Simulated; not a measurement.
ZnSe

```cif
data_structure
_symmetry_space_group_name_H-M 'P 1'
_symmetry_Int_Tables_number 1
_cell_length_a 5.7543
_cell_length_b 5.2092
_cell_length_c 5.7543
_cell_angle_alpha 90.000
_cell_angle_beta 90.000
_cell_angle_gamma 90.000
_cell_volume 172.49
loop_
_atom_site_label
_atom_site_type_symbol
_atom_site_fract_x
_atom_site_fract_y
_atom_site_fract_z
_atom_site_occupancy
Zn1 Zn 0.74764 0.00000 0.77490 1
Zn2 Zn 0.25236 0.00000 0.22510 1
Zn3 Zn 0.23346 0.00000 0.73929 1
Zn4 Zn 0.76654 0.00000 0.26071 1
Se1 Se 0.00000 0.28415 0.50000 1
Se2 Se 0.50000 0.28415 0.00000 1
Se3 Se 0.00000 0.69466 0.00000 1
Se4 Se 0.50000 0.73705 0.50000 1
```

Space group P2; a point of a scan over the structure, not its minimum; a cell that goes back to a database of computed crystals (as listed there, or changed since), not necessarily the ambient phase; not relaxed (largest force 0.5 eV/Å); PAW files of the earlier set (soft_1).

The calculation used DFT PBE+D3(BJ), scalar-relativistic, plane waves, PAW.

Q: What will maps of the electron localisation function show?

A: Zn–Se (2.53 Å): the ELF is about 0.55 at the midpoint.

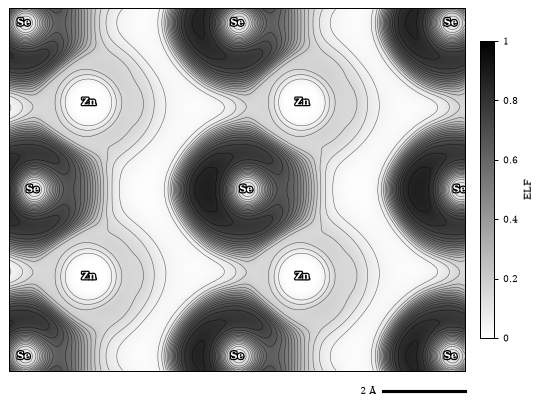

Computed electron localisation function on the (101̄) plane of the conventional cell. 

In a PAW calculation such maps are meaningful between the atoms, not at the nuclei.

Time and hardware: a run of the PBE+D3(BJ) single point behind this (8 atoms in its input) took 14 s on 4 threads of AMD EPYC 9R45 (Zen 5), with a peak memory of 1.2 GiB. The command was `dft run input.yaml --threads 4 --pin off --max-ram 8192MiB --backend cpu --events-out ev --progress --plain --runs-dir out`. The host was shared, so the time is rough. The program was a development build.
